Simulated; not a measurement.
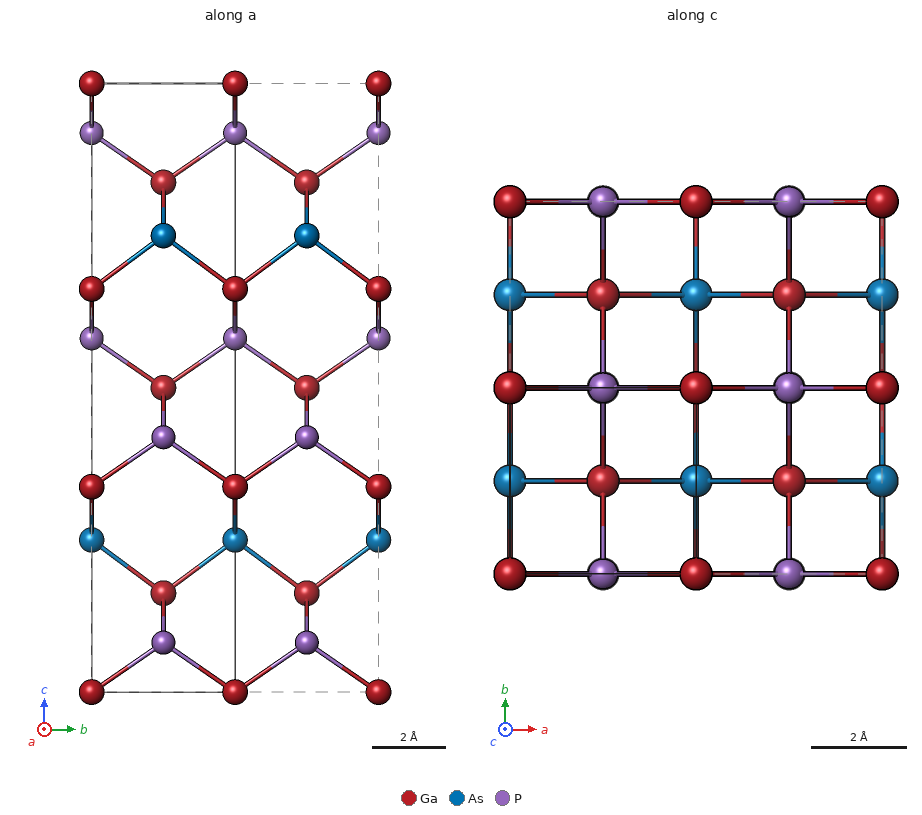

A ball-and-stick picture of a crystal structure, seen along the a axis and along the c axis. A block of 2×2×1 cells is shown, with one conventional unit cell in solid outline.

Ga$_{3}$AsP$_{2}$, space group I-4m2 (No. 119), a = 3.95 Å, b = 3.95 Å, c = 16.76 Å, α = 90.00°, β = 90.00°, γ = 90.00°.

Level of theory: DFT PBE, scalar-relativistic, plane waves, PAW. Settings were plane-wave cutoff 420 eV, k-points about 0.20 Å⁻¹ apart, Gaussian smearing of 0.1 eV, no spin polarisation.

> Is it conducting or gapped at this level?

A semiconductor at this level, with a gap of 1.04 eV on the k-mesh (the true edges may lie between mesh points, so the gap can be somewhat smaller).

The structure comes from a structure based on an entry of the Crystallography Open Database. It is drawn as it came out of a relaxation with DFT PBE, scalar-relativistic, plane waves, PAW.

Timing: the PBE cell relaxation behind this (6 atoms in its input) took 30 s on 2 threads of Intel Xeon 6975P-C (Granite Rapids), with a peak memory of 0.61 GiB. The host was shared, and the program was a development build.
